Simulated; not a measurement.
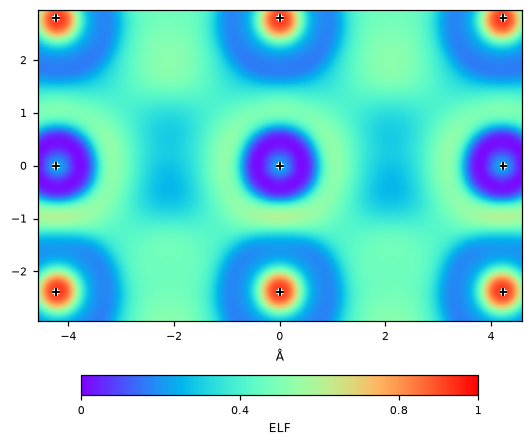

The electron localisation function on a plane through atoms (crosses mark nuclei in the plane).

The calculation used an electronic-structure code, DFT PBE, scalar-relativistic, plane waves, PAW.

Candidates:
A. AlCu, a = 4.23 Å, b = 4.23 Å, c = 5.18 Å, α = 90.00°, β = 90.00°, γ = 120.00°. Space group R3m; a structure from a database of computed crystals, not necessarily the ambient phase; changed on purpose from its base cell (all Al atoms moved -0.200 Å, as atom 1 along Cartesian [1 1 1]); not relaxed (largest force 0.9 eV/Å); computed without spin polarisation.
B. TiAl, a = 2.82 Å, b = 2.82 Å, c = 4.08 Å, α = 90.00°, β = 90.00°, γ = 90.00°. Space group P4/mmm; computed without spin polarisation.

**Which system is this?**

Candidate A: AlCu on the (100) plane of the conventional cell, which holds Al and Cu. Al–Cu (2.39 Å): the ELF is about 0.45 at the midpoint.

Wall times with 2 atoms in the input: PBE cell relaxation, 11 s on one thread of AMD EPYC 9R45 (Zen 5); PBE single point, 41 s on one thread of AMD EPYC 7R43 (Zen 3). This isn't a like-for-like benchmark. The hosts were shared, and the program was a development build.
